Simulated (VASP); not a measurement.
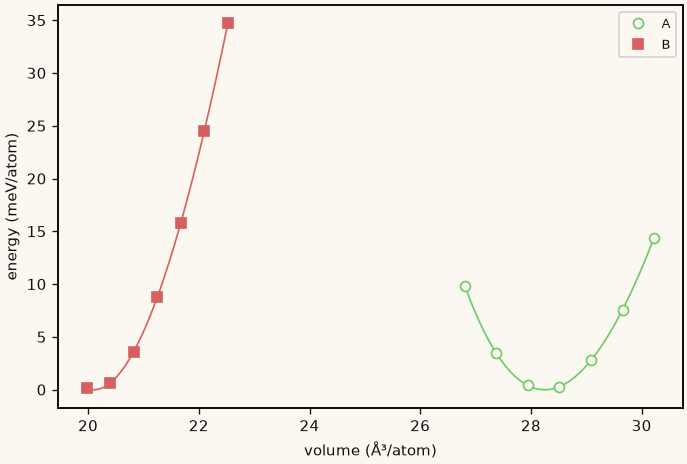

The figure compares two calculations of the energy against volume, each curve from its own zero. The first is for CuCl, space group P6_3mc (No. 186).

The cell holds 4 atoms.

How it was computed, with VASP 6.6.1: plane-wave DFT, no spin polarisation; energies at scaled volumes of the given cell, shape and fractions fixed, counted from the fit's minimum, third-order Birch-Murnaghan fit. Level: PBE.

- k mesh: 8×8×4
- occupations: Fermi–Dirac
- smearing width: 0.05 eV
- potentials: VASP PAW PBE potentials, recommended
- wave cutoff: 520 eV

In the second, Cl is replaced by I on all its sites, which gives CuI in the same structure. The second calculation uses k mesh 7×7×4.

> Which of A and B is the second calculation, and what did the change do?

A. The equilibrium volume rises from 20.10 to 28.25 Å³/atom (+41 %) and the bulk modulus falls from 48.1 to 38.4 GPa (−20 %).

For both, limits of the calculation: the atomic fractions, and in a volume scan the shape, are frozen while scaling, which makes layered, chain and framework solids too stiff.

V0 and the bulk modulus come from third-order Birch–Murnaghan fits.

Wall time of the runs with 4 atoms in the input: PBE single point (2 runs), 54 s to 1.9 min each; PBE equation of state (14 runs), 48 s to 13 min each. They ran on one MPI rank of Intel Xeon Platinum 8375C (Ice Lake) or Intel Xeon Platinum 8559C (Emerald Rapids). The times give a sense of scale, and aren't a controlled comparison. The hosts were shared, so the times are rough.
